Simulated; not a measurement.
CoPdO$_{2}$: several calculations on one system

**1. Relaxation**

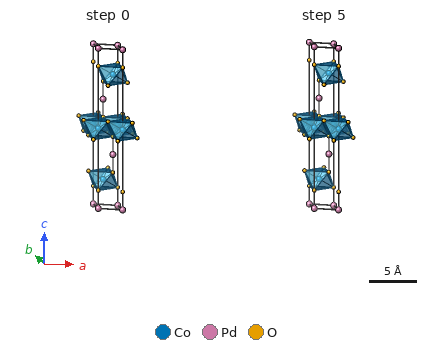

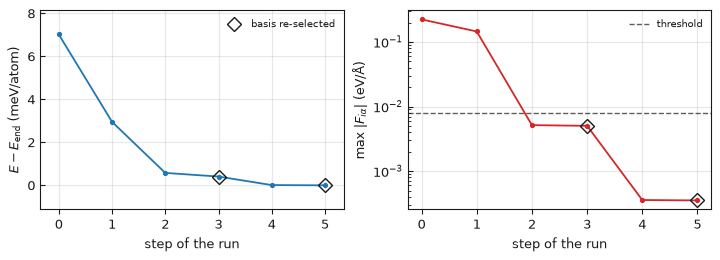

First and last geometry of a relaxation of solid CoPdO2 (set up in R-3m), with the history of the run. A polyhedral model of the conventional cell (3 times the calculation's cell), seen slightly off an axis. Lengths and directions refer to the drawn axes.

Case: relaxed at 25 GPa.

Method: DFT PBE, scalar-relativistic, plane waves, PAW.

The input:
```yaml
crystal:
  lattice:
    - [1.3761550696, 0.7945234999, 5.7926889998]
    - [-1.3761550696, 0.7945234999, 5.7926889998]
    - [0.0, -1.5890469998, 5.7926889998]
  atoms:
    - { symbol: Co, position: [0.5, 0.5, 0.5] }
    - { symbol: Pd, position: [0.0, 0.0, 0.0] }
    - { symbol: O, position: [0.1121101103, 0.1121101103, 0.1121101103] }
    - { symbol: O, position: [0.8878898897, 0.8878898897, 0.8878898897] }
basis:
  ecutwfc: 420
kpoints:
  mp_grid: { grid: [18, 18, 18] }
hamiltonian:
  xc: pbe
scf:
  occupations: { method: gaussian, width: 0.1 }
output:
  forces: true
  stress: true
  eigenvalues: true
  write_density: true
  write_potential: true
  elf: true
  volumetric_format: npy
relax:
  adjacent_minimum: "off"
  f_tol: 0.008
  max_steps: 50
  cell: { stress_tol: 0.08, p_target: 25.0 }
```

Run as
```bash
dft run input.yaml --threads 1 --pin off --max-ram 2560MiB --backend cpu --events-out ev --progress --plain --runs-dir out
```

Question: What do the curves and the structures tell?

Answer: It converged. The largest moves relative to the cell, 0.012 Å, are those of O3 and O4. O3 goes along −c. Co and Pd stay in place. The volume changes by +0.4 %, with a = b 2.752 → 2.744 Å (−0.3 %), c 17.378 → 17.539 Å (+0.9 %). Among the contacts that change: Pd2–Pd2 2.752 → 2.744 Å, Co1–O3 1.850 → 1.857 Å, Pd2–O3 1.948 → 1.955 Å. The space group stays R-3m (No. 166). The energy falls by 7.0 meV per atom in 3 accepted moves (5 points after the start). With the target pressure of 25 GPa, the enthalpy E + pV changes by −1.8 meV per atom. The largest force component goes from 0.22 to 0.00035 eV/Å. The pressure goes from 27.25 to 24.98 GPa. The SCF was repeated twice at an unchanged geometry on a basis and grid sized afresh for the cell, which shifted the energy by 0.2 meV per atom at most.

```tsv
step	E − E(0), meV/atom	largest force component, eV/Å	pressure, GPa	volume, Å³/atom	note
0	0.00	0.2235	27.25	9.500	
1	-4.07	0.1452	26.06	9.518	
2	-6.44	0.0052	25.05	9.531	
3	-6.61	0.0050	25.07	9.531	same geometry, new basis
4	-7.01	0.0004	24.98	9.534	
5	-7.02	0.0004	24.98	9.534	same geometry, new basis
```

Limits of the set-up: an element that often carries a moment was run without spin polarisation.

**2. Relaxation**

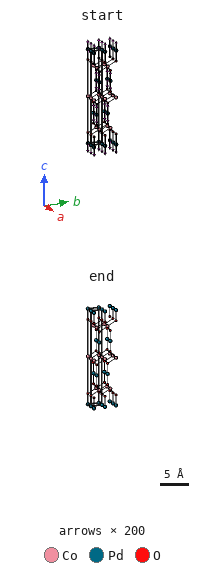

The structure of a crystal of CoPdO$_{2}$ (set up in R-3m) before (top) and after (bottom) a relaxation, at one scale. The purple arrows give the displacements (the part carried along by the change of the cell is left out), magnified 200 times.

A ball-and-stick model of the conventional cell (3 times the calculation's cell), repeated 2 × 2 × 1 with one cell outlined, seen slightly off an axis. Lengths and directions refer to the drawn axes.

Case: relaxed at 50 GPa.

These are results of DFT PBE, scalar-relativistic, plane waves, PAW, not measurements. Settings: plane-wave cutoff 420 eV; k-point mesh 18 × 18 × 18; occupations gaussian; smearing width 0.1 eV; target pressure 50 GPa; no spin polarisation; cell and atoms relaxed; force threshold 0.008 eV/Å; at most 50 steps.

Question: Summarise the run.

Answer: The largest moves relative to the cell, 0.018 Å, are those of O atoms. Pd and Co stay in place. Cell: a = b 2.675 → 2.664 Å (−0.4 %), c 17.098 → 17.350 Å (+1.5 %). Volume +0.6 %. Among the contacts that change: Pd–Pd 2.675 → 2.664 Å, Co–O 1.810 → 1.822 Å, O–Pd 1.905 → 1.915 Å. The space group stays R-3m (No. 166). After 5 accepted moves (7 points after the start) the energy has fallen by 21.2 meV per atom. With the target pressure of 50 GPa, the enthalpy E + pV changes by −5.1 meV per atom. The largest force component goes from 0.38 to 0.00033 eV/Å. The pressure goes from 54.78 to 50.00 GPa. At 2 points the geometry stayed and the basis and grid were re-selected for the new cell (energy shift of 0.3 meV per atom at most each time).

Limits of the set-up: an element that often carries a moment was run without spin polarisation.

**3. A change**

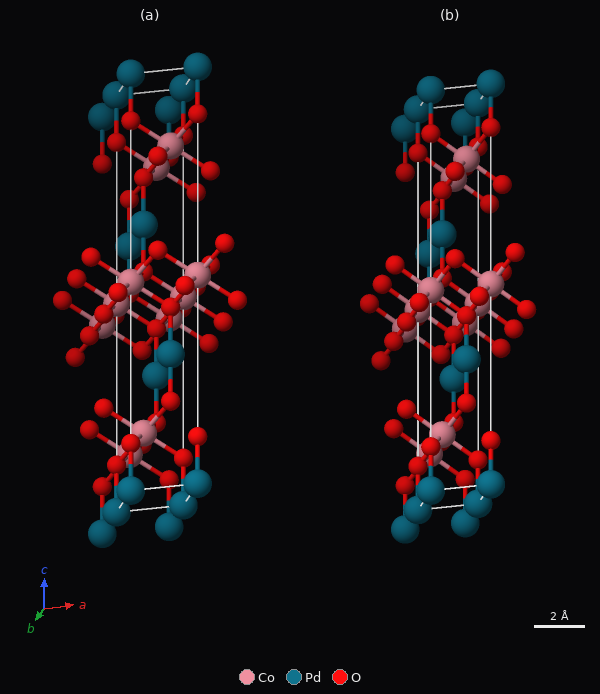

Left: a crystal of CoPdO2 (set up in R-3m). Right: the same structure after one change, at the same scale. A ball-and-stick model of the conventional cell (3 times the calculation's cell), repeated 1 × 2 × 1 with one cell outlined, seen from a free direction. Lengths and directions refer to the drawn axes.

These are results of DFT PBE, scalar-relativistic, plane waves, PAW, not measurements. Settings: plane-wave cutoff 420 eV; k-point mesh 18 × 18 × 18; occupations gaussian; smearing width 0.1 eV; no spin polarisation.

The crystal is put under a hydrostatic pressure of 90 GPa. Cell and atoms are relaxed at that pressure.

**What does the change do?**

Energy change: +525 meV per atom. Pressure: 0.0 GPa before, 90.0 GPa after. The drawn cell changes as follows: a = b 2.862 → 2.570 Å (−10.2 %), c 17.837 → 17.141 Å (−3.9 %); the volume changes by −22.5 %. The largest moves relative to the cell, 0.065 Å, are those of O atoms. Pd and Co stay in place. Some distances before and after: O–Pd 2.013 → 1.869 Å, Co–O 1.911 → 1.783 Å. The space group stays R-3m (No. 166).

Limits of the set-up: an element that often carries a moment was run without spin polarisation.

**4. Series**

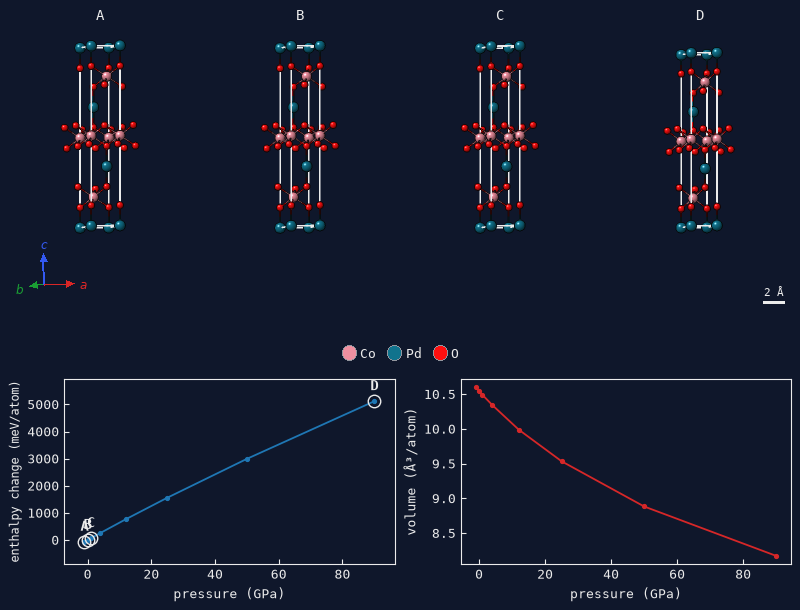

Members of a series of calculations on a crystal of CoPdO2 (set up in R-3m), marked on the first curve. A ball-and-stick model of the conventional cell (3 times the calculation's cell), seen from a free direction. Lengths and directions refer to the drawn axes.

Level of theory: DFT PBE, scalar-relativistic, plane waves, PAW. Settings: plane-wave cutoff 420 eV; k-point mesh 18 × 18 × 18; occupations gaussian; smearing width 0.1 eV; no spin polarisation.

Describe the series.

The structure is relaxed at several pressures. A (pressure −1.0 GPa): enthalpy change −66.0 meV/atom, volume 10.60 Å³ per atom. B (pressure 0.0 GPa): enthalpy change 0.0 meV/atom, volume 10.54 Å³ per atom. C (pressure 1.0 GPa): enthalpy change 65.6 meV/atom, volume 10.49 Å³ per atom. D (pressure 90.0 GPa): enthalpy change 5116 meV/atom, volume 8.17 Å³ per atom. The rest compares A with D. The drawn cell changes as follows: a = b 2.868 → 2.570 Å (−10.4 %), c 17.853 → 17.141 Å (−4.0 %); the volume changes by −22.9 %. Near-neighbour distances before and after: O–Pd 2.016 → 1.869 Å, Co–O 1.914 → 1.783 Å.

Limits of the set-up: an element that often carries a moment was run without spin polarisation.

Run times: 8 of the runs behind this (inputs of 4 atoms) took 66 s to 2.4 min of wall time each (median 97 s), on one thread of Intel Xeon 6975P-C (Granite Rapids). Of these: PBE cell relaxation, 2.4 min. The hosts were shared, so the times are rough. The program was a development build.
